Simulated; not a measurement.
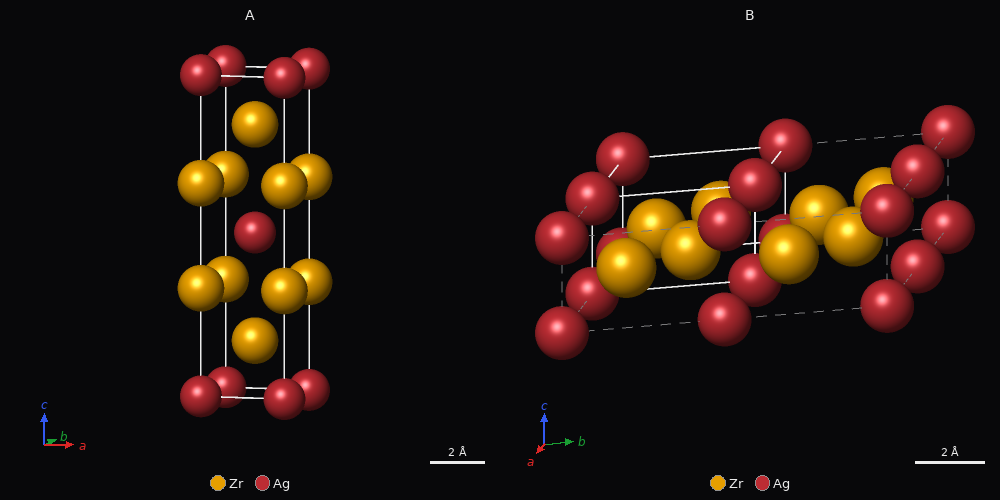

Two structures of Zr$_{2}$Ag, each relaxed to rest (conventional cells in solid outline, small ones repeated, not to one scale). Method: DFT PBE, scalar-relativistic, plane waves, PAW, without spin polarisation.

> Which structures are these?

A: 6 atoms a cell on a body-centred tetragonal lattice, I4/mmm. B: AlB₂ type, P6/mmm.

> Compare their energies: which is lower?

A is lower, by 385 meV/atom at this level of theory (energies at zero smearing). Volumes: A 21.5, B 20.8 Å³/atom.

One or both may be structure types tried for this composition rather than known phases.

Time and hardware: of two timed runs behind this (PBE cell relaxation), the shorter took 59 s of wall time and the longer 3.3 min, on one thread of Arm Neoverse V2 (where recorded). Some shared hosts; development build.
